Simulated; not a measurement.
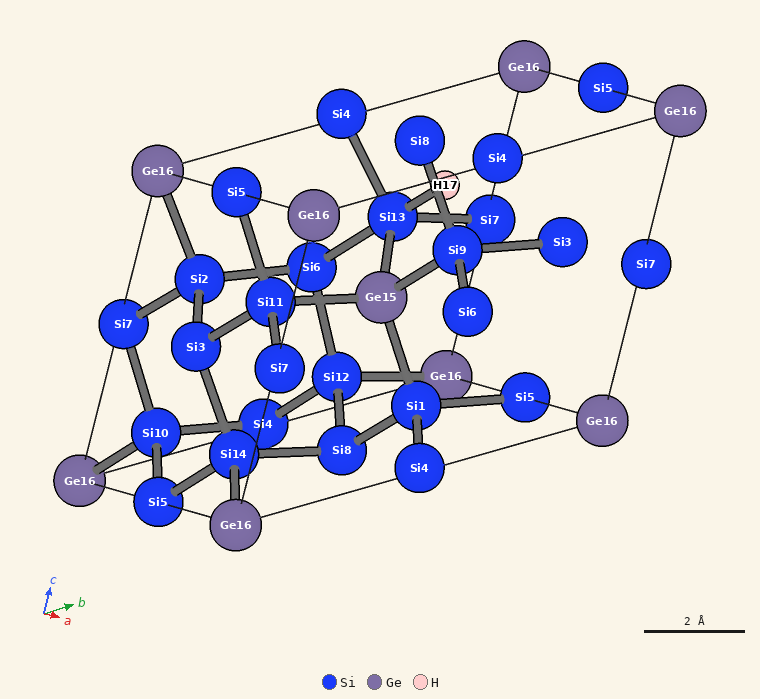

Figure 1. The input geometry (ball-and-stick view of the cell of the calculation, seen slightly off an axis; atoms are numbered from 1 in the order of the input). An atom can appear more than once, as a periodic image.

## Nudged elastic band, with input and output: Ge₂Si₁₄H (charge −1) (part 1 of 3)

The run: nudged elastic band of Ge₂Si₁₄H (defect cell, 17 atoms in the cell, total charge −1). Method and program: DFT PBE, scalar-relativistic, plane waves, PAW, no spin polarisation.

The structure derives from a Materials Project entry. It belongs to a series of runs on one base structure; here: climbing-image band for the jump of H by 3.49 A. Figures and captions count atoms from 1; the log counts them from 0 in places.

Input file
```yaml
crystal:
  lattice:
    - [-5.5007067022, 5.5007067022, 0.0]
    - [0.0, 5.5007067022, -5.5007067022]
    - [-5.5007067022, 0.0, -5.5007067022]
  atoms:
    - { symbol: Si, position: [0.6269829352, 0.6244112562, 0.1198376514] }
    - { symbol: Si, position: [0.1230884662, 0.1423602476, 0.618031941] }
    - { symbol: Si, position: [0.4969367841, -0.0024336238, 0.5029483148] }
    - { symbol: Si, position: [0.9971395115, 0.4984958509, 0.0138061146] }
    - { symbol: Si, position: [0.4998927692, 0.0008163167, 0.000817609] }
    - { symbol: Si, position: [0.0156227113, 0.5151988171, 0.5152616598] }
    - { symbol: Si, position: [-0.0028691242, 0.0137952503, 0.4984939353] }
    - { symbol: Si, position: [0.4969291815, 0.5029579442, -0.0024336443] }
    - { symbol: Si, position: [0.6414337622, 0.6236611642, 0.6236619761] }
    - { symbol: Si, position: [0.123360634, 0.1277435371, 0.1277398778] }
    - { symbol: Si, position: [0.6269777464, 0.1198389438, 0.624410312] }
    - { symbol: Si, position: [0.1230783808, 0.6180076756, 0.1424222874] }
    - { symbol: Si, position: [0.1466928064, 0.6517371707, 0.6517464095] }
    - { symbol: Si, position: [0.6207624912, 0.1283698807, 0.1283599135] }
    - { symbol: Ge, position: [0.5149883529, 0.4962595688, 0.4962605449] }
    - { symbol: Ge, position: [0.0014671149, -0.0015588095, -0.0015399814] }
    - { symbol: H, position: [0.2371079802, 0.7373470654, 0.737312861] }
total_charge: -1
basis:
  ecutwfc: 420
  xc_grid: 2
kpoints:
  mp_grid: { grid: [3, 3, 3], shift: [0.0, 0.0, 0.0] }
hamiltonian:
  xc: pbe
scf:
  occupations: { method: gaussian, width: 0.02 }
output:
  forces: true
neb:
  images: 5
  f_tol: 0.05
  max_iterations: 70
  order_check: false
  final_atoms:
    - { symbol: Si, position: [0.6414337622, 0.6236611642, 0.1112430976] }
    - { symbol: Si, position: [0.123360634, 0.1277435371, 0.6211559511] }
    - { symbol: Si, position: [0.4998927692, 0.0008163167, 0.4984733051] }
    - { symbol: Si, position: [1.0156227113, 0.5151988171, -0.0460831881] }
    - { symbol: Si, position: [0.4969367841, -0.0024336238, 0.0025485249] }
    - { symbol: Si, position: [-0.0028604885, 0.4984958509, 0.490558523] }
    - { symbol: Si, position: [-0.0028691242, 0.0137952503, 0.4905799386] }
    - { symbol: Si, position: [0.4969291815, 0.5029579442, 0.0025465186] }
    - { symbol: Si, position: [0.6269829352, 0.6244112562, 0.6287681571] }
    - { symbol: Si, position: [0.1230884662, 0.1423602476, 0.1165193452] }
    - { symbol: Si, position: [0.6269777464, 0.1198389438, 0.6287729979] }
    - { symbol: Si, position: [0.1230783808, 0.6180076756, 0.1164916562] }
    - { symbol: Si, position: [0.1466928064, 0.6517371707, 0.5498236134] }
    - { symbol: Si, position: [0.6207624912, 0.1283698807, 0.1225077146] }
    - { symbol: Ge, position: [0.5149883529, 0.4962595688, 0.4924915335] }
    - { symbol: Ge, position: [0.0014671149, -0.0015588095, 0.0016316759] }
    - { symbol: H, position: [0.2371079802, 0.7373470654, 0.2882320933] }
```

Run on 4 threads of Oxide Virtual Turin-like (Zen 5), 32 GiB of memory available, shared host.

Command:
```bash
dft run input.yaml --threads 4 --pin off --max-ram 10240MiB --backend cpu --events-out ev --progress --plain --runs-dir out
```

What the program printed
```
Warning: neb: disabling space-group detection — the band's intermediate images generally break the endpoint symmetry, so no spatial operation reduces the k-mesh or symmetrises the density, except that a semilocal band can use its path's symmetry ahead of convergence; time reversal is kept, so that k and −k are solved as one point where they differ and the mesh holds both, and exact exchange and, on two spinor components, a DFT+U term hold to it where the run has them: on two components no moment then forms, and a state that bears one, which a typed moment (crystal.atoms[].spin; refused beside efield: under a hybrid functional) reaches, can lie lower, under hf by electronvolts; crystal.symmetry.detect: false (a key that needs symmetry detection or time reversal refuses this as the deck is read) with time_reversal: false beside it drops time reversal too
Engine: dft, x86_64-unknown-linux-gnu
Pseudopotentials: kind: paw
Pseudopotential: Si, paw, valence charge 4, recommended cutoff 420 eV (normal), Si.paw
Pseudopotential: Ge, paw, valence charge 14, recommended cutoff 420 eV (normal), Ge.paw
Pseudopotential: H, paw, valence charge 1, recommended cutoff 420 eV (normal), H.paw
Functional definition: PBE
  parameter kappa = 0.804
  parameter beta = 0.06672455060314922
  exchange = pbe_x(kappa = kappa, mu = beta*pi^2/3)
  correlation = pbe_c(beta = beta)
parallel-image band execution: 4 concurrent image workers
NEB image 0
Crystal: 17 atoms, lattice volume = 332.878 Å³
Basis set: ecut = 420 eV, 6423 PW (Γ), exchange–correlation on 108×108×108 points (8 copies of the dense FFT grid, shifted against one another)
Bands: 60, of which v1, the nominal top of the filled ones, is band 43 counted from 1 (42 counted from 0)
Symmetry: 1 space group operations
k-points: 14 of 27 (time reversal used)
Non-local potential: Si, projectors of the file, l = 0: 2, l = 1: 2, l = 2: 2
Non-local potential: Ge, projectors of the file, l = 0: 2, l = 1: 2, l = 2: 3, l = 3: 1
Non-local potential: H, projectors of the file, l = 0: 2, l = 1: 1
PAW form: soft (Blöchl's): semilocal exchange-correlation on the pseudo side does not see the compensation charge
PAW one-centre angular grid: Si, 110 points (default); XC on 64 Gauss nodes
PAW one-centre angular grid: Ge, 590 points (default); XC on 64 Gauss nodes
PAW one-centre angular grid: H, 110 points (default); XC on 64 Gauss nodes
Initial density: superposition of atomic densities (neutral atoms scaled as one to the charged cell's electrons: chi_scale 0, normalization atom), corrected by the library's trained network
Initial wavefunctions: pseudopotential atomic-orbital guess
Functional: x = pbe(κ = 0.804, μ = 0.2195149727645171), c = pbe(β = 0.06672455060314922)
SCF iter   1: F=—  HF=-17499.504488 eV  |F-HF|=—  |Δ(HF+E_count)|=         —  Δρ=2.02e-2  dr2=2.15e0  ethr=1.77e-3  ⟨swp⟩=7.1  Hψ=3892  notcnv=0  defer=18
preconditioner: auto → Resta (q_TF=auto, 2.177 Å⁻¹)  ε∞=5.4  [insulator: Δε(μ)=0.227 eV  Ē_g=7.868 eV  σ=0.020 eV  W_gap=1.00  n_scr=58 (ndim 8)  ℏωp=16.5 eV  f_vac=0.000  D(μ)=0.00/eV (n_scr^D=0)  ε∞_Penn≈5.4]
SCF iter   2: F=—  HF=-17498.829454 eV  |F-HF|=—  |Δ(HF+E_count)|=   6.75e-1  Δρ=6.35e-3  dr2=2.64e-1  ethr=1.77e-3  ⟨swp⟩=2.9  Hψ=1693  notcnv=0  defer=142
SCF iter   3: F=—  HF=-17498.712557 eV  |F-HF|=—  |Δ(HF+E_count)|=   1.17e-1  Δρ=3.19e-3  dr2=3.48e-2  ethr=3.07e-4  ⟨swp⟩=2.6  Hψ=1415  notcnv=0  defer=144
SCF iter   4: F=—  HF=-17498.701830 eV  |F-HF|=—  |Δ(HF+E_count)|=   1.07e-2  Δρ=7.76e-4  dr2=2.49e-3  ethr=4.05e-5  ⟨swp⟩=3.0  Hψ=1473  notcnv=0  defer=144
SCF iter   5: F=—  HF=-17498.702570 eV  |F-HF|=—  |Δ(HF+E_count)|=   7.40e-4  Δρ=1.51e-4  dr2=8.94e-5  ethr=2.90e-6  ⟨swp⟩=2.0  Hψ=1297  notcnv=0  defer=144
SCF iter   6: F=—  HF=-17498.702571 eV  |F-HF|=—  |Δ(HF+E_count)|=   1.45e-6  Δρ=3.55e-5  dr2=6.60e-6  ethr=1.04e-7  ⟨swp⟩=2.5  Hψ=1317  notcnv=0  defer=144
SCF iter   7: F=—  HF=-17498.702576 eV  |F-HF|=—  |Δ(HF+E_count)|=   4.80e-6  Δρ=1.40e-5  dr2=7.85e-7  ethr=7.67e-9  ⟨swp⟩=2.0  Hψ=1298  notcnv=0  defer=144
SCF iter   8: F=—  HF=-17498.702577 eV  |F-HF|=—  |Δ(HF+E_count)|=   5.47e-7  Δρ=8.53e-6  dr2=2.24e-7  ethr=1.16e-10  ⟨swp⟩=5.0  Hψ=2775  notcnv=0
SCF iter   9: F=-17498.702576 eV  HF=-17498.702576 eV  |F-HF|=8.74e-9  |Δ(HF+E_count)|=   1.82e-7  Δρ=1.70e-6  dr2=8.50e-9  ethr=1.16e-10  ⟨swp⟩=4.0  Hψ=2702  notcnv=0
SCF 1 converged in 9 iterations: F = -17498.702576 eV  dr2 = 8.50e-9
  greatest PAW one-centre occupation: 0.998 electrons in one spin orbital (limit 2), on the Ge atom at site 14 (counted from 0), in its partial waves of l = 2
NSCF: frozen V_eff on 14 k-points
NEB image 6
SCF iter   1: F=—  HF=-17499.504658 eV  |F-HF|=—  |Δ(HF+E_count)|=         —  Δρ=2.02e-2  dr2=2.15e0  ethr=1.77e-3  ⟨swp⟩=7.2  Hψ=3883  notcnv=0  defer=16
SCF iter   2: F=—  HF=-17498.829456 eV  |F-HF|=—  |Δ(HF+E_count)|=   6.75e-1  Δρ=6.35e-3  dr2=2.64e-1  ethr=1.77e-3  ⟨swp⟩=2.9  Hψ=1693  notcnv=0  defer=142
SCF iter   3: F=—  HF=-17498.712530 eV  |F-HF|=—  |Δ(HF+E_count)|=   1.17e-1  Δρ=3.19e-3  dr2=3.48e-2  ethr=3.07e-4  ⟨swp⟩=2.6  Hψ=1415  notcnv=0  defer=144
SCF iter   4: F=—  HF=-17498.701823 eV  |F-HF|=—  |Δ(HF+E_count)|=   1.07e-2  Δρ=7.75e-4  dr2=2.49e-3  ethr=4.05e-5  ⟨swp⟩=3.0  Hψ=1473  notcnv=0  defer=144
SCF iter   5: F=—  HF=-17498.702562 eV  |F-HF|=—  |Δ(HF+E_count)|=   7.39e-4  Δρ=1.51e-4  dr2=8.92e-5  ethr=2.90e-6  ⟨swp⟩=2.0  Hψ=1297  notcnv=0  defer=144
SCF iter   6: F=—  HF=-17498.702571 eV  |F-HF|=—  |Δ(HF+E_count)|=   9.23e-6  Δρ=3.45e-5  dr2=6.41e-6  ethr=1.04e-7  ⟨swp⟩=2.1  Hψ=1182  notcnv=0  defer=144
SCF iter   7: F=—  HF=-17498.702576 eV  |F-HF|=—  |Δ(HF+E_count)|=   4.87e-6  Δρ=1.20e-5  dr2=6.57e-7  ethr=7.46e-9  ⟨swp⟩=2.0  Hψ=1298  notcnv=0  defer=144
SCF iter   8: F=—  HF=-17498.702577 eV  |F-HF|=—  |Δ(HF+E_count)|=   6.71e-7  Δρ=7.91e-6  dr2=1.77e-7  ethr=1.16e-10  ⟨swp⟩=5.0  Hψ=2745  notcnv=0
SCF iter   9: F=-17498.702576 eV  HF=-17498.702576 eV  |F-HF|=7.21e-9  |Δ(HF+E_count)|=   1.89e-7  Δρ=1.70e-6  dr2=8.46e-9  ethr=1.16e-10  ⟨swp⟩=4.0  Hψ=2702  notcnv=0
SCF 2 converged in 9 iterations: F = -17498.702576 eV  dr2 = 8.46e-9
[... from here on the iterations of each SCF are left out, up to the last one ...]
NSCF: frozen V_eff on 14 k-points
NEB end point (image 0): max|allowed force component| = 7.087e-3 eV/Å (the criterion of neb.relax_end_points is 1.000e-2)
NEB end point (image 6): max|allowed force component| = 7.087e-3 eV/Å (the criterion of neb.relax_end_points is 1.000e-2)
NEB image 1
preconditioner: auto → Resta (q_TF=auto, 2.177 Å⁻¹)  ε∞=5.4  [insulator: Δε(μ)=0.044 eV  Ē_g=7.900 eV  σ=0.020 eV  W_gap=0.87  n_scr=58 (ndim 8)  ℏωp=16.5 eV  f_vac=0.000  D(μ)=1.78/eV (n_scr^D=0)  ε∞_Penn≈5.4]
SCF 3 converged in 8 iterations: F = -17497.843737 eV  dr2 = 7.95e-8
NEB image 2
preconditioner: auto → Resta (q_TF=auto, 2.177 Å⁻¹)  ε∞=5.4  [insulator: Δε(μ)=0.058 eV  Ē_g=7.925 eV  σ=0.020 eV  W_gap=0.96  n_scr=58 (ndim 8)  ℏωp=16.5 eV  f_vac=0.000  D(μ)=0.70/eV (n_scr^D=0)  ε∞_Penn≈5.4]
SCF 4 converged in 10 iterations: F = -17494.436037 eV  dr2 = 3.30e-9
NEB image 3
preconditioner: auto → Resta (q_TF=auto, 2.177 Å⁻¹)  ε∞=5.3  [insulator: Δε(μ)=0.081 eV  Ē_g=7.937 eV  σ=0.020 eV  W_gap=0.78  n_scr=58 (ndim 8)  ℏωp=16.5 eV  f_vac=0.000  D(μ)=7.78/eV (n_scr^D=58)  ε∞_Penn≈5.3]
SCF 5 converged in 10 iterations: F = -17491.632735 eV  dr2 = 3.34e-9
NEB image 4
SCF 6 converged in 10 iterations: F = -17494.436037 eV  dr2 = 3.30e-9
NEB image 5
SCF 7 converged in 8 iterations: F = -17497.843737 eV  dr2 = 8.20e-8
NEB iter   1: max|band force component| = 3.416e1 eV/Å  barrier→ = 7.0698 eV  barrier← = 7.0698 eV  Δτ_max = 0.1190 Å  (64 SCF iters)
NEB image 1
Initial density: handed on by an earlier stage of this run
Initial wavefunctions: those handed on with the density
preconditioner: auto → Resta (q_TF=auto, 2.177 Å⁻¹)  ε∞=5.4  [insulator: Δε(μ)=0.166 eV  Ē_g=7.894 eV  σ=0.020 eV  W_gap=0.52  n_scr=58 (ndim 8)  ℏωp=16.5 eV  f_vac=0.000  D(μ)=4.63/eV (n_scr^D=14)  ε∞_Penn≈5.4]
SCF 8 converged in 7 iterations: F = -17498.284940 eV  dr2 = 4.32e-8
NEB image 2
preconditioner: auto → Kerker (q_TF=auto, 2.177 Å⁻¹)  [metal: Δε(μ)=0.006 eV  Ē_g=7.912 eV  σ=0.020 eV  W_gap=0.16  n_scr=58 (ndim 8)  ℏωp=16.5 eV  f_vac=0.000  D(μ)=13.36/eV (n_scr^D=112)]
SCF 9 converged in 9 iterations: F = -17497.042815 eV  dr2 = 2.71e-8
NEB image 3
preconditioner: auto → Resta (q_TF=auto, 2.177 Å⁻¹)  ε∞=5.3  [insulator: Δε(μ)=0.068 eV  Ē_g=7.932 eV  σ=0.020 eV  W_gap=0.59  n_scr=58 (ndim 8)  ℏωp=16.5 eV  f_vac=0.000  D(μ)=11.31/eV (n_scr^D=64)  ε∞_Penn≈5.3]
SCF 10 converged in 8 iterations: F = -17496.464196 eV  dr2 = 1.04e-8
NEB image 4
preconditioner: auto → Kerker (q_TF=auto, 2.177 Å⁻¹)  [metal: Δε(μ)=0.006 eV  Ē_g=7.912 eV  σ=0.020 eV  W_gap=0.16  n_scr=58 (ndim 8)  ℏωp=16.5 eV  f_vac=0.000  D(μ)=13.35/eV (n_scr^D=112)]
SCF 11 converged in 9 iterations: F = -17497.042815 eV  dr2 = 2.76e-8
NEB image 5
SCF 12 converged in 7 iterations: F = -17498.284940 eV  dr2 = 4.36e-8
NEB iter   2: max|band force component| = 1.182e1 eV/Å  barrier→ = 2.2384 eV  barrier← = 2.2384 eV  Δτ_max = 0.1174 Å  (40 SCF iters)
[... from here on the SCF iterations and repeated set-up lines of each step are left out, up to the last step ...]
NEB image 1
SCF 13 converged in 7 iterations: F = -17498.443728 eV  dr2 = 3.11e-8
NEB image 2
SCF 14 converged in 8 iterations: F = -17497.760772 eV  dr2 = 3.72e-8
NEB image 3
SCF 15 converged in 7 iterations: F = -17497.465527 eV  dr2 = 5.64e-8
NEB image 4
SCF 16 converged in 8 iterations: F = -17497.760771 eV  dr2 = 3.67e-8
NEB image 5
SCF 17 converged in 7 iterations: F = -17498.443728 eV  dr2 = 3.14e-8
NEB iter   3: max|band force component| = 5.621e0 eV/Å  barrier→ = 1.2370 eV  barrier← = 1.2370 eV  Δτ_max = 0.1029 Å  (37 SCF iters)
NEB image 1
SCF 18 converged in 7 iterations: F = -17498.488058 eV  dr2 = 2.88e-8
NEB image 2
SCF 19 converged in 7 iterations: F = -17498.057907 eV  dr2 = 3.59e-8
NEB image 3
SCF 20 converged in 7 iterations: F = -17497.898975 eV  dr2 = 2.06e-8
NEB image 4
SCF 21 converged in 7 iterations: F = -17498.057907 eV  dr2 = 3.59e-8
NEB image 5
SCF 22 converged in 7 iterations: F = -17498.488058 eV  dr2 = 2.86e-8
NEB iter   4: max|band force component| = 2.354e0 eV/Å  barrier→ = 0.8036 eV  barrier← = 0.8036 eV  Δτ_max = 0.1275 Å  (35 SCF iters)
NEB image 1
SCF 23 converged in 7 iterations: F = -17498.495622 eV  dr2 = 2.19e-8
NEB image 2
SCF 24 converged in 7 iterations: F = -17498.201745 eV  dr2 = 2.40e-8
NEB image 3
SCF 25 converged in 7 iterations: F = -17498.047067 eV  dr2 = 1.41e-8
NEB image 4
SCF 26 converged in 7 iterations: F = -17498.201745 eV  dr2 = 2.41e-8
NEB image 5
SCF 27 converged in 7 iterations: F = -17498.495622 eV  dr2 = 2.17e-8
NEB iter   5: max|band force component| = 1.026e0 eV/Å  barrier→ = 0.6555 eV  barrier← = 0.6555 eV  Δτ_max = 0.0750 Å  (35 SCF iters)
NEB image 1
SCF 28 converged in 6 iterations: F = -17498.497161 eV  dr2 = 7.35e-8
NEB image 2
SCF 29 converged in 7 iterations: F = -17498.254016 eV  dr2 = 1.06e-8
NEB image 3
SCF 30 converged in 7 iterations: F = -17498.108365 eV  dr2 = 1.06e-8
NEB image 4
SCF 31 converged in 7 iterations: F = -17498.254016 eV  dr2 = 1.05e-8
NEB image 5
SCF 32 converged in 6 iterations: F = -17498.497161 eV  dr2 = 7.30e-8
NEB iter   6: max|band force component| = 4.596e-1 eV/Å  barrier→ = 0.5942 eV  barrier← = 0.5942 eV  CI = image 3  Δτ_max = 0.0704 Å  (33 SCF iters)
NEB image 1
SCF 33 converged in 7 iterations: F = -17498.493880 eV  dr2 = 3.69e-8
NEB image 2
SCF 34 converged in 7 iterations: F = -17498.284354 eV  dr2 = 1.34e-8
NEB image 3
SCF 35 converged in 7 iterations: F = -17498.143401 eV  dr2 = 1.33e-8
```

Time and hardware: the PBE path search behind this (17 atoms in its input) took 12 min of wall time on 4 threads of virtual AMD Turin (Zen 5). The machine was shared with other jobs. The program was a development build.
